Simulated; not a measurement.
```
Li Ag
1.0
     4.71586    0.00000    0.00000
     0.00000    4.71586    0.00000
     0.00000    0.00000    6.08805
Li Ag
4 4
Direct
  0.50000 0.00000 0.25000
  0.00000 0.50000 0.75000
  0.00000 0.00000 0.50000
  0.50000 0.50000 0.00000
  0.00000 0.50000 0.25000
  0.50000 0.00000 0.75000
  0.00000 0.00000 0.00000
  0.50000 0.50000 0.50000
```

Space group I4₁/amd; a structure from a database of computed crystals, not necessarily the ambient phase.

These are results of an electronic-structure code, DFT HSE06, scalar-relativistic, plane waves, PAW, not measurements.

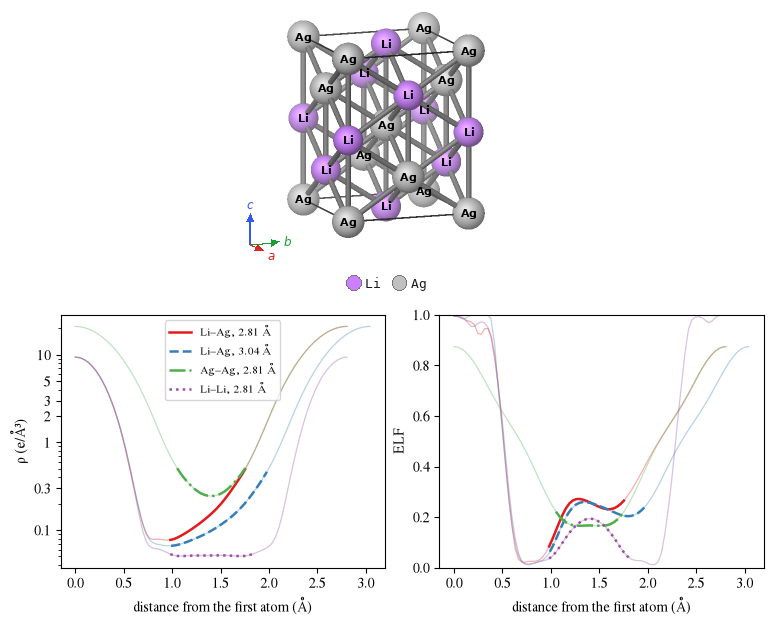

LiAg. Valence pseudo-density and ELF along straight lines between neighbouring atoms. Thin, pale parts lie inside the atomic spheres. The structure is drawn too.

In a PAW calculation such maps are meaningful between the atoms, not at the nuclei.

Q: Compare the contacts.

A: Li–Ag (2.81 Å): ρ is about 0.15 e/Å³ halfway; the ELF is about 0.25 at the midpoint; no localised pair shows between them.
Li–Ag (3.04 Å): the density is about 0.12 e/Å³ at the midpoint; the ELF is about 0.25 at the midpoint (no shared electron pair shows on this line).
Ag–Ag (2.81 Å): ρ is about 0.24 e/Å³ halfway; the ELF is about 0.15 at the midpoint (no shared electron pair shows on this line).
Li–Li (2.81 Å): ρ at the midpoint is about 0.05 e/Å³; the ELF is about 0.20 at the midpoint; no localised pair shows between them.

The HSE06 single point behind this (4 atoms in its input) took 18 min of wall time on 2 threads of Arm Neoverse V1, with a peak memory of 4.3 GiB. Command: `dft run input.yaml --threads 2 --pin off --max-ram 5120MiB --backend cpu --events-out ev --progress --plain --runs-dir out`. The host was shared, so the time is rough. The program was a development build.
